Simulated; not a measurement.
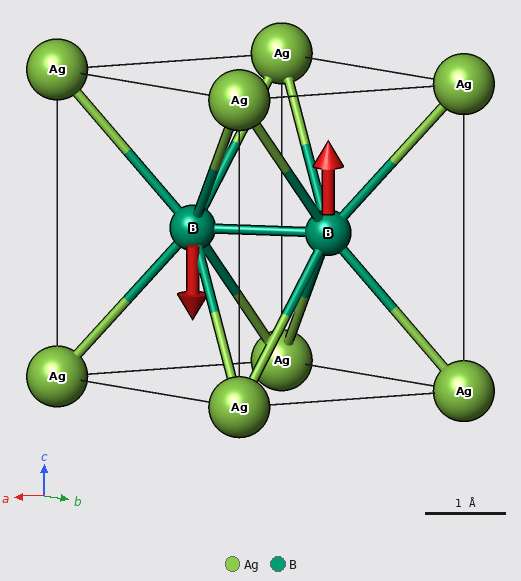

One vibrational mode of solid AgB2 at the zone centre. The red arrows are the displacements of the atoms (eigenvector over the root of the mass), of arbitrary overall length and sign. Style: ball-and-stick. Shown: the cell of the calculation, from a free direction.

All numbers below come from an electronic-structure code, DFT PBEsol, scalar-relativistic, plane waves, PAW. Settings: plane-wave cutoff 420 eV; k-point mesh 18 × 18 × 10; occupations fermi dirac; smearing width 0.15 eV; no spin polarisation.

The frequencies depend somewhat on the k-mesh and the smearing.

What mode is this, and where does it lie in the spectrum?

This is the B₁g mode at 527 cm⁻¹, optical level 3 of 4, counted from below (1 lower level is imaginary, so the structure is unstable), silent by symmetry (neither infrared- nor Raman-active). The Ag atoms stay at rest; all motion is along c; atoms of one kind move against one another, with no net shift of their sublattice.

Cost: a run of the PBEsol phonon calculation behind this needed 2.2 min (wall time) on one thread of Arm Neoverse V1, with a peak memory of 1 GiB. The host was shared, so the time is rough. The program was a development build.
